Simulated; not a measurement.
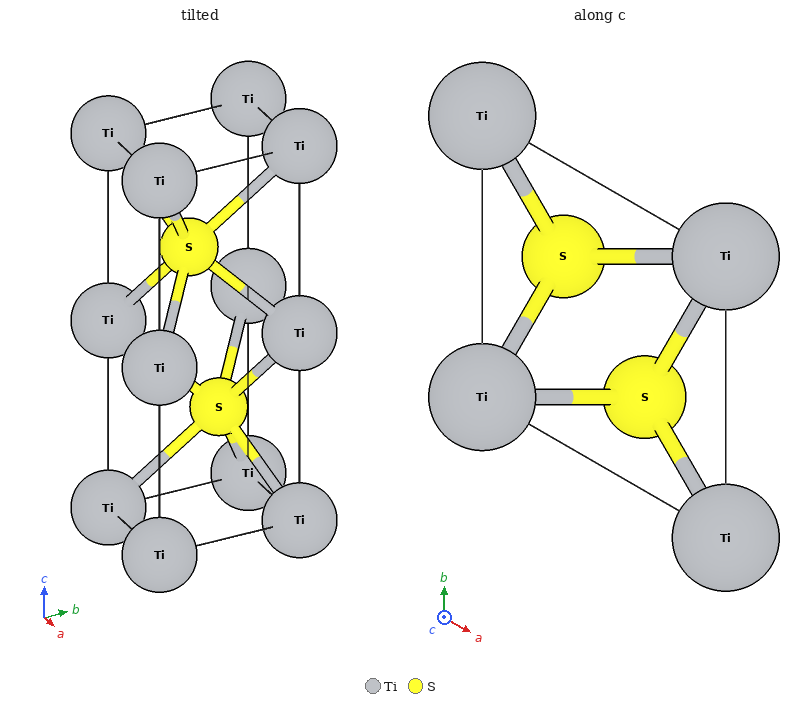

View slightly off an axis and along the c axis, drawn as a ball-and-stick model. One conventional unit cell is outlined, and atoms on its boundary appear in each equivalent place.

What composition does the cell have?

Answer. TiS. The cell holds 2 Ti, 2 S, counting shared atoms by their share.

What is the name of this structure type?

Answer. Nickel arsenide (NiAs) type.

What is S bonded to?

Answer. Six Ti in a trigonal prismatic arrangement.

Describe the connectivity.

Answer. The bonds build a three-dimensional framework.

Origin of the cell: a structure as deposited in the Crystallography Open Database. Earlier steps of the study may have refined or changed the cell and positions. It went into a calculation with the program.

At this level of theory the cell isn't at rest (compressed, at 25 GPa), so its distances can differ from those at equilibrium, the more so the softer the solid.

The run behind this (4 atoms in its input) took 1.7 min of wall time on 2 threads (processor not recorded). The program was a development build.
